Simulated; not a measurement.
Start from this file.

```
Te Mo
1.0
     3.46655    0.00000    0.00000
    -1.73327    3.00212    0.00000
     0.00000    0.00000   17.51981
Te Mo
2 1
Direct
  0.33333 0.66667 0.39068
  0.33333 0.66667 0.60932
  0.00000 0.00000 0.50685
```

Describe what this structure looks like.

It has the composition Te$_{2}$Mo. The cell has 3 atoms, namely 2 Te, 1 Mo. The neighbours of Te are three Mo in a trigonal pyramidal arrangement at 2.69 to 2.85 Å. The neighbours of Mo are six Te in a distorted trigonal prismatic arrangement at 2.69 to 2.85 Å. The contacts within bonding distance build Te2Mo layers parallel to (001).

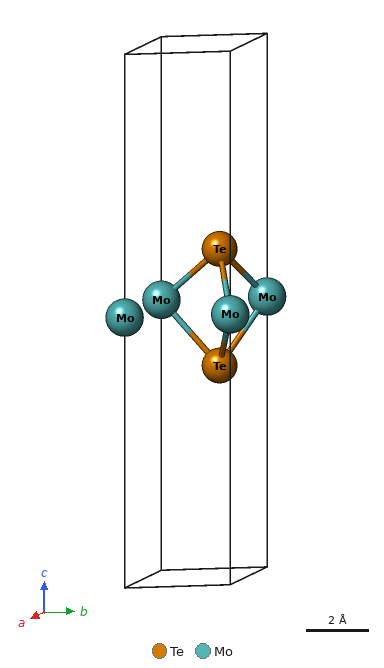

The image is a ball-and-stick drawing of a crystal, viewed slightly off an axis. One simulation cell is framed, with atoms on its boundary repeated. Colours: tellurium orange, molybdenum teal.

Origin of the cell: a structure listed in the Materials Project. The cell was then strained or its atoms displaced on purpose. A calculation with the program used it as input.

At this level of theory the cell isn't at rest (forces up to 2.2 eV/Å), so its distances can differ from those at equilibrium, the more so the softer the solid.

The LDA single point behind this (3 atoms in its input) took 35 s of wall time on one thread of AMD EPYC (Zen 3), with a peak memory of 0.46 GiB. The command was `dft run input.yaml --threads 1 --pin off --max-ram 2560MiB --backend cpu --events-out ev --progress --plain --runs-dir out`. The host was shared, so the time is rough. The program was a development build.
